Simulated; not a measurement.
Geometry relaxation, with input and output: TiCo₂ (part 1 of 2)

- system: TiCo₂ (6 atoms in the cell)
- method: DFT PBEsol, scalar-relativistic, plane waves, PAW, no spin polarisation

The structure derives from an entry of the Crystallography Open Database. It belongs to a series of runs on one base structure; here: uniaxial strain along c, a, b and atoms relaxed: +2.0 %. Figures and captions count atoms from 1; the log counts them from 0 in places.

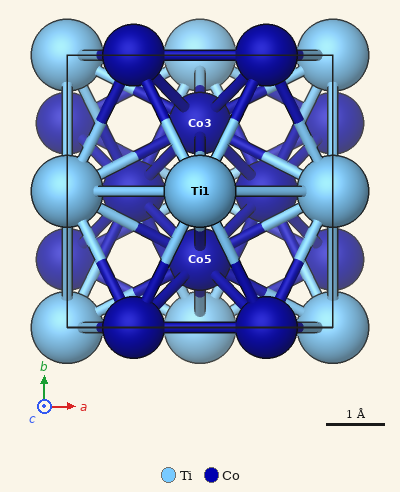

Figure 1. The structure as given in the input (ball-and-stick view of the cell 2 times as large as that of the calculation, set on its symmetry axes, along the c axis; atoms are numbered from 1 in the order of the input). An atom can appear more than once, as a periodic image.

Results in brief:

| quantity | value |
| --- | --- |
| outcome | converged |
| space group (tolerance 0.01 Å) | Imma (74) |
| electrons treated | 92 |
| free energy | −25321.8592 eV |
| Fermi energy | 18.082 eV |
| gap on the k-point mesh | none (metallic) |
| pressure | −2.11 GPa |
| final volume | 71.03 Å³ |
| largest force (length of the vector) at the end | under 0.001 eV/Å |
| final cell | a = 4.640 Å, b = 4.640 Å, c = 4.726 Å, α = 59.38°, β = 59.38°, γ = 59.58° |
| hardware | 1 thread of Intel Xeon (Sapphire Rapids), 32 GiB of memory available, shared host |
| wall time | 3.3 min |
| peak memory | 1.1 GiB |

Notes:

Notes on the run: the structure was made exactly symmetric. The run has no spin polarisation, so a magnetic state may lie lower.

Input:
```yaml
crystal:
  lattice:
    - [0.0409539793, 3.3008907336, 3.2599367543]
    - [3.3008907336, 0.0409539793, 3.2599367543]
    - [3.3418447129, 3.3418447129, 0.0]
  atoms:
    - { symbol: Ti, position: [0.5004352274, 0.5004352274, 0.4995665763] }
    - { symbol: Ti, position: [0.7495647726, 0.7495647726, 0.7504334237] }
    - { symbol: Co, position: [0.125, 0.125, 0.125] }
    - { symbol: Co, position: [0.625, 0.125, 0.125] }
    - { symbol: Co, position: [0.125, 0.125, 0.625] }
    - { symbol: Co, position: [0.125, 0.625, 0.125] }
basis:
  ecutwfc: 420
kpoints:
  mp_grid: { grid: [10, 10, 10] }
hamiltonian:
  xc: pbesol
scf:
  occupations: { method: gaussian, width: 0.1 }
output:
  forces: true
  stress: true
  eigenvalues: true
  write_density: true
  write_potential: true
  elf: true
  volumetric_format: npy
relax:
  adjacent_minimum: "off"
  f_tol: 0.008
  max_steps: 40
  cell: { stress_tol: 0.015, fix: [c, angles] }
```

Run as:
```bash
dft run input.yaml --threads 1 --pin off --max-ram 2560MiB --backend cpu --events-out ev --progress --plain --runs-dir out
```

Log:
```
Warning: the atoms were moved onto the symmetric positions of the space group found under crystal.symmetry.tolerance 1.0e-5 (fractional; no operation is sought that the atoms, as they stand in a round, miss by more than twice it, and no atom is moved by as much as it), and the run uses the moved positions. Before a round's move an operation carried an atom to 1.70e-5 Å from where it should land, the largest such distance. Atom 0 (counting from 0) moved farthest, by 8.52e-6 Å; the longest move in fractions of the cell, of whichever atom, is 0.18 of the tolerance, in 1 round. To run the atoms as typed, lower crystal.symmetry.tolerance until the operations that they miss are no longer found, or set crystal.symmetry.detect: false (a key that needs symmetry detection or time reversal refuses this as the deck is read). The positions used, in the order of the run's atom list: position: [0.5004352274, 0.5004352274, 0.49956477259999993]; position: [0.7495647726, 0.7495647726, 0.7504352274000001]; position: [0.125, 0.125, 0.125]; position: [0.625, 0.125, 0.125]; position: [0.125, 0.125, 0.625]; position: [0.125, 0.625, 0.125];
Warning: crystal.symmetry: narrowed to the stabiliser of the fixed cell quantities (relax.cell.fix) — unitary ops 8 → 4. The narrowing is safe, since a smaller group never makes results wrong: the run goes on under it, on as many k-points as the starting group would need, or more. Excluded: 4 operations that would move a fixed cell quantity at a test strain (relax.cell.fix fixes c, alpha, beta, gamma). The cell can leave their symmetry as it relaxes.
Engine: dft, x86_64-unknown-linux-gnu
Pseudopotentials: kind: paw
Pseudopotential: Ti, paw, valence charge 12, recommended cutoff 420 eV (normal), Ti.paw
Pseudopotential: Co, paw, valence charge 17, recommended cutoff 420 eV (normal), Co.paw
Functional definition: PBEsol
  exchange = pbesol_x
  correlation = pbesol_c
Crystal: 6 atoms, lattice volume = 71.029 Å³
Basis set: ecut = 420 eV, 1391 PW (Γ), exchange–correlation on 64×64×64 points (8 copies of the dense FFT grid, shifted against one another)
Bands: 56, of which v1, the nominal top of the filled ones, is band 46 counted from 1 (45 counted from 0)
Symmetry: 4 space group operations
k-points: 282 of 1000
Non-local potential: Ti, projectors of the file, l = 0: 3, l = 1: 2, l = 2: 3, l = 3: 1
Non-local potential: Co, projectors of the file, l = 0: 3, l = 1: 2, l = 2: 3, l = 3: 1
PAW form: soft (Blöchl's): semilocal exchange-correlation on the pseudo side does not see the compensation charge
PAW frozen core: Ti, regenerated for the run's functional, and the local potential with it (the file was generated under x = pbe(κ = 0.804, μ = 0.2195149727645171), c = pbe(β = 0.06672455060314922))
PAW frozen core: Co, regenerated for the run's functional, and the local potential with it (the file was generated under x = pbe(κ = 0.804, μ = 0.2195149727645171), c = pbe(β = 0.06672455060314922))
PAW one-centre angular grid: Ti, 590 points (default); XC on 64 Gauss nodes
PAW one-centre angular grid: Co, 590 points (default); XC on 64 Gauss nodes
Initial density: superposition of atomic densities (neutral atoms: chi_scale 0, normalization atom), corrected by the library's trained network
Initial wavefunctions: pseudopotential atomic-orbital guess
Functional: x = pbesol(κ = 0.804, μ = 0.12345679012345678), c = pbesol(β = 0.046)
SCF iter   1: F=—  HF=-25321.892116 eV  |F-HF|=—  |Δ(HF+E_count)|=         —  Δρ=2.63e-2  dr2=3.02e-1  ethr=1.77e-3  ⟨swp⟩=3.8  Hψ=45305  notcnv=0
preconditioner: auto → Kerker (q_TF=auto, 2.849 Å⁻¹)  [metal: Δε(μ)=0.001 eV  Ē_g=3.788 eV  σ=0.100 eV  W_gap=0.01  n_scr=26 (ndim 8)  ℏωp=29.2 eV  f_vac=0.000  D(μ)=8.40/eV (n_scr^D=112)]
SCF iter   2: F=—  HF=-25321.860641 eV  |F-HF|=—  |Δ(HF+E_count)|=   3.15e-2  Δρ=4.83e-3  dr2=1.16e-2  ethr=3.29e-4  ⟨swp⟩=3.0  Hψ=26306  notcnv=0  defer=762
SCF iter   3: F=—  HF=-25321.859342 eV  |F-HF|=—  |Δ(HF+E_count)|=   1.30e-3  Δρ=1.73e-3  dr2=1.67e-3  ethr=1.26e-5  ⟨swp⟩=1.0  Hψ=15030  notcnv=0  defer=762
SCF iter   4: F=—  HF=-25321.859075 eV  |F-HF|=—  |Δ(HF+E_count)|=   2.67e-4  Δρ=3.49e-4  dr2=4.80e-5  ethr=1.81e-6  ⟨swp⟩=2.0  Hψ=19270  notcnv=0  defer=762
SCF iter   5: F=—  HF=-25321.859092 eV  |F-HF|=—  |Δ(HF+E_count)|=   1.68e-5  Δρ=1.41e-4  dr2=6.96e-6  ethr=5.22e-8  ⟨swp⟩=2.2  Hψ=27565  notcnv=0  defer=762
SCF iter   6: F=—  HF=-25321.859090 eV  |F-HF|=—  |Δ(HF+E_count)|=   1.81e-6  Δρ=5.13e-5  dr2=1.17e-6  ethr=7.56e-9  ⟨swp⟩=2.0  Hψ=19991  notcnv=0  defer=762
SCF iter   7: F=—  HF=-25321.859090 eV  |F-HF|=—  |Δ(HF+E_count)|=   5.68e-8  Δρ=2.39e-5  dr2=2.55e-7  ethr=1.28e-9  ⟨swp⟩=2.1  Hψ=24056  notcnv=0  defer=762
SCF iter   8: F=-25321.859090 eV  HF=-25321.859090 eV  |F-HF|=6.57e-9  |Δ(HF+E_count)|=   1.70e-8  Δρ=3.35e-6  dr2=7.69e-9  ethr=1.09e-10  ⟨swp⟩=10.9  Hψ=101437  notcnv=0
SCF 1 converged in 8 iterations: F = -25321.859090 eV  dr2 = 7.69e-9
  greatest PAW one-centre occupation: 1.000 electrons in one spin orbital (limit 2), on the Co atom at site 4 (counted from 0), in its partial waves of l = 0
relax step   1: F+E_penalty+E_count = -25321.85909002 eV  Δ(F+E_penalty+E_count) = +0.000e0 eV  max|allowed force component| = 3.334e-2 eV/Å  Δτ_max = 0.0000 Å  P = -2.094 GPa  Ω = 71.029 Å³  fix = [c, alpha, beta, gamma]  reactions: c -6.331 GPa; alpha -0.234, beta -0.234, gamma +0.712 GPa/rad  (8 SCF iters, dr2 threshold 1.00e-7 eV, accepted)
Crystal: 6 atoms, lattice volume = 71.037 Å³
Initial density: handed on by an earlier stage of this run
Initial wavefunctions: those handed on with the density
iter 1 solved again at ethr=1.10e-7 eV; its pass at ethr=3.10e-3 eV (dr2=1.01e-4 eV) is discarded
SCF iter   1: F=—  HF=-25321.859198 eV  |F-HF|=—  |Δ(HF+E_count)|=         —  Δρ=3.18e-4  dr2=9.68e-5  ethr=1.10e-7  ⟨swp⟩=1.6  Hψ=46198  notcnv=0
preconditioner: auto → Kerker (q_TF=auto, 2.848 Å⁻¹)  [metal: Δε(μ)=0.007 eV  Ē_g=3.763 eV  σ=0.100 eV  W_gap=0.04  n_scr=26 (ndim 8)  ℏωp=29.2 eV  f_vac=0.000  D(μ)=8.39/eV (n_scr^D=112)]
SCF iter   2: F=—  HF=-25321.859205 eV  |F-HF|=—  |Δ(HF+E_count)|=   6.28e-6  Δρ=1.76e-4  dr2=3.96e-5  ethr=1.05e-7  ⟨swp⟩=1.0  Hψ=15792  notcnv=0
SCF iter   3: F=—  HF=-25321.859185 eV  |F-HF|=—  |Δ(HF+E_count)|=   1.92e-5  Δρ=4.00e-5  dr2=1.89e-6  ethr=4.31e-8  ⟨swp⟩=2.0  Hψ=19874  notcnv=0
SCF iter   4: F=—  HF=-25321.859185 eV  |F-HF|=—  |Δ(HF+E_count)|=   5.07e-7  Δρ=2.02e-5  dr2=2.14e-7  ethr=2.06e-9  ⟨swp⟩=2.0  Hψ=21789  notcnv=0
iter 5 did not close the SCF: its close was put off for the readings that it lacked (scf_convergence_deferred on its scf_iter line)
SCF iter   5: F=-25321.859185 eV  HF=-25321.859185 eV  |F-HF|=1.28e-8  |Δ(HF+E_count)|=   2.18e-8  Δρ=5.69e-6  dr2=1.54e-8  ethr=2.33e-10  ⟨swp⟩=2.1  Hψ=20440  notcnv=0
SCF iter   6: F=-25321.859185 eV  HF=-25321.859185 eV  |F-HF|=2.73e-10  |Δ(HF+E_count)|=   1.20e-9  Δρ=1.38e-6  dr2=7.03e-10  ethr=1.68e-11  ⟨swp⟩=5.4  Hψ=91414  notcnv=0
SCF 2 converged in 6 iterations: F = -25321.859185 eV  dr2 = 7.03e-10
  greatest PAW one-centre occupation: 1.000 electrons in one spin orbital (limit 2), on the Co atom at site 2 (counted from 0), in its partial waves of l = 0
relax step   2: F+E_penalty+E_count = -25321.85918495 eV  Δ(F+E_penalty+E_count) = -9.493e-5 eV  max|allowed force component| = 5.259e-3 eV/Å  Δτ_max = 0.0026 Å  P = -2.118 GPa  Ω = 71.037 Å³  energy of the carried Pulay correction = -6.671e-6 eV  fix = [c, alpha, beta, gamma]  reactions: c -6.318 GPa; alpha -0.234, beta -0.234, gamma +0.690 GPa/rad  (6 SCF iters, dr2 threshold 6.95e-8 eV, accepted)
Crystal: 6 atoms, lattice volume = 71.034 Å³
iter 1 solved again at ethr=3.21e-9 eV; its pass at ethr=3.10e-3 eV (dr2=2.96e-6 eV) is discarded
SCF iter   1: F=—  HF=-25321.859189 eV  |F-HF|=—  |Δ(HF+E_count)|=         —  Δρ=5.47e-5  dr2=2.83e-6  ethr=3.21e-9  ⟨swp⟩=2.1  Hψ=50989  notcnv=0
SCF iter   2: F=—  HF=-25321.859191 eV  |F-HF|=—  |Δ(HF+E_count)|=   1.90e-6  Δρ=3.16e-5  dr2=1.26e-6  ethr=3.08e-9  ⟨swp⟩=1.0  Hψ=15792  notcnv=0
SCF iter   3: F=—  HF=-25321.859191 eV  |F-HF|=—  |Δ(HF+E_count)|=   3.29e-7  Δρ=7.77e-6  dr2=6.28e-8  ethr=1.37e-9  ⟨swp⟩=2.0  Hψ=20565  notcnv=0
SCF iter   4: F=—  HF=-25321.859191 eV  |F-HF|=—  |Δ(HF+E_count)|=   1.71e-8  Δρ=3.05e-6  dr2=4.37e-9  ethr=6.82e-11  ⟨swp⟩=2.0  Hψ=21816  notcnv=0
SCF iter   5: F=—  HF=-25321.859191 eV  |F-HF|=—  |Δ(HF+E_count)|=  6.40e-10  Δρ=1.36e-6  dr2=1.01e-9  ethr=4.76e-12  ⟨swp⟩=2.0  Hψ=22083  notcnv=0
SCF iter   6: F=-25321.859191 eV  HF=-25321.859191 eV  |F-HF|=3.64e-11  |Δ(HF+E_count)|=  6.55e-11  Δρ=3.65e-7  dr2=5.67e-11  ethr=1.07e-12  ⟨swp⟩=6.0  Hψ=76791  notcnv=0
SCF 3 converged in 6 iterations: F = -25321.859191 eV  dr2 = 5.67e-11
relax step   3: F+E_penalty+E_count = -25321.85919055 eV  Δ(F+E_penalty+E_count) = -5.599e-6 eV  max|allowed force component| = 7.269e-5 eV/Å  Δτ_max = 0.0005 Å  P = -2.106 GPa  Ω = 71.034 Å³  energy of the carried Pulay correction = -3.990e-6 eV  fix = [c, alpha, beta, gamma]  reactions: c -6.304 GPa; alpha -0.232, beta -0.232, gamma +0.687 GPa/rad  (6 SCF iters, dr2 threshold 9.83e-10 eV, accepted)
Initial wavefunctions: pseudopotential atomic-orbital guess (no wavefunctions were taken with the density)
iter 1 solved again at ethr=1.04e-7 eV; its pass at ethr=3.10e-3 eV (dr2=9.53e-5 eV) is discarded
SCF iter   1: F=—  HF=-25321.859193 eV  |F-HF|=—  |Δ(HF+E_count)|=         —  Δρ=1.09e-6  dr2=3.28e-10  ethr=1.04e-7  ⟨swp⟩=3.1  Hψ=91438  notcnv=0
eigensolver tolerance schedule: the retry pair's looser diagonalisation over-reported the residual by 290310.15 of it (diagonalisation noise at an unbounded share of the residual, at the tolerance the schedule requests for it); recorded, not acted on — ethr = c·dr2/N_el stays at c = 1.0e-1
SCF iter   2: F=—  HF=-25321.859194 eV  |F-HF|=—  |Δ(HF+E_count)|=   8.39e-8  Δρ=3.47e-7  dr2=3.11e-11  ethr=1.00e-12  ⟨swp⟩=3.9  Hψ=45155  notcnv=0
SCF iter   3: F=—  HF=-25321.859194 eV  |F-HF|=—  |Δ(HF+E_count)|=  7.28e-12  Δρ=1.98e-7  dr2=1.58e-11  ethr=1.00e-12  ⟨swp⟩=1.0  Hψ=15792  notcnv=0
iter 4 did not close the SCF: its close was put off for the readings that it lacked (scf_convergence_deferred on its scf_iter line)
SCF iter   4: F=-25321.859194 eV  HF=-25321.859194 eV  |F-HF|=0.00e0  |Δ(HF+E_count)|=    0.00e0  Δρ=8.06e-8  dr2=3.18e-12  ethr=1.00e-12  ⟨swp⟩=1.0  Hψ=15792  notcnv=0
iter 5 did not close the SCF: its close was put off for the readings that it lacked (scf_convergence_deferred on its scf_iter line)
SCF iter   5: F=-25321.859194 eV  HF=-25321.859194 eV  |F-HF|=0.00e0  |Δ(HF+E_count)|=    0.00e0  Δρ=2.64e-8  dr2=3.12e-13  ethr=1.00e-12  ⟨swp⟩=1.0  Hψ=15792  notcnv=0
iter 6 did not close the SCF: its close was put off for the readings that it lacked (scf_convergence_deferred on its scf_iter line)
SCF iter   6: F=-25321.859194 eV  HF=-25321.859194 eV  |F-HF|=0.00e0  |Δ(HF+E_count)|=    0.00e0  Δρ=1.61e-8  dr2=1.23e-13  ethr=1.00e-12  ⟨swp⟩=1.0  Hψ=15792  notcnv=0
iter 7 did not close the SCF: its close was put off for the readings that it lacked (scf_convergence_deferred on its scf_iter line)
SCF iter   7: F=-25321.859194 eV  HF=-25321.859194 eV  |F-HF|=3.64e-12  |Δ(HF+E_count)|=    0.00e0  Δρ=5.87e-9  dr2=1.46e-14  ethr=1.00e-12  ⟨swp⟩=1.0  Hψ=15792  notcnv=0
SCF iter   8: F=-25321.859194 eV  HF=-25321.859194 eV  |F-HF|=3.64e-12  |Δ(HF+E_count)|=  7.28e-12  Δρ=1.13e-9  dr2=7.94e-16  ethr=1.00e-12  ⟨swp⟩=2.0  Hψ=45694  notcnv=0
SCF 4 converged in 8 iterations: F = -25321.859194 eV  dr2 = 7.94e-16
relax step   4: F+E_penalty+E_count = -25321.85919353 eV  Δ(F+E_penalty+E_count) = -2.974e-6 eV  max|allowed force component| = 7.298e-5 eV/Å  Δτ_max = 0.0000 Å  P = -2.106 GPa  Ω = 71.034 Å³  fix = [c, alpha, beta, gamma]  reactions: c -6.305 GPa; alpha -0.232, beta -0.232, gamma +0.688 GPa/rad  stress off target by 7.17e-3 GPa on what of the cell is left free  SCF on the basis re-selected at this cell (its energy is not comparable with the rows above)  (8 SCF iters)
```

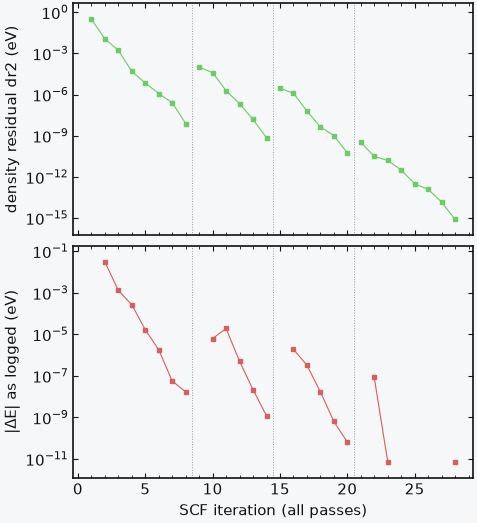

Figure 2. Convergence of the self-consistent field: density residual dr2 and size of the energy change against the SCF iteration. The dotted lines part the SCF passes of the relaxation: geometry steps, rejected trials and re-solves on a re-selected basis. The passes take 8, 6, 6 and 8 iterations.
